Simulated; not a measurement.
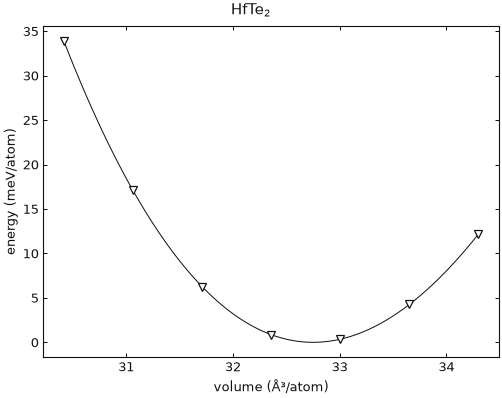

The plot gives the computed energy against volume for HfTe₂, space group P-3m1 (No. 164).

The given structure:
```
CELL_PARAMETERS angstrom
3.99240 0.00000 0.00000
-1.99620 3.45752 0.00000
0.00000 0.00000 7.03236
ATOMIC_POSITIONS crystal
Hf 0.00000 0.00000 0.00000
Te 0.66667 0.33333 0.75270
Te 0.33333 0.66667 0.24730
```

Method: plane-wave DFT, no spin polarisation; energies at scaled volumes of the given cell, shape and fractions fixed, counted from the fit's minimum, third-order Birch-Murnaghan fit. Level: PBE.

k mesh 8×8×4; occupations Fermi–Dirac; smearing width 0.05 eV; potentials built-in PAW earlier set; wave cutoff 640 eV; density cutoff 2560 eV.

From this curve and the settings, what does the calculation give for the pressure at the same points?

The pressure falls from 4.94 GPa at volume 30.42 Å³/atom to −2.42 GPa at 34.30 Å³/atom, and changes sign near 32.76 Å³/atom.

| volume (Å³/atom) | pressure (GPa) |
| --- | --- |
| 30.42 | 4.94 |
| 31.06 | 3.40 |
| 31.71 | 1.99 |
| 32.36 | 0.71 |
| 33.00 | −0.44 |
| 33.65 | −1.48 |
| 34.30 | −2.42 |

Caveats: the atomic fractions, and in a volume scan the shape, are frozen while scaling, which makes layered, chain and framework solids too stiff.

Run time: the PBE equation of state behind this (3 atoms in its input) took 65 s on 2 threads of Arm Neoverse V1. The host was shared, and the program was a development build.
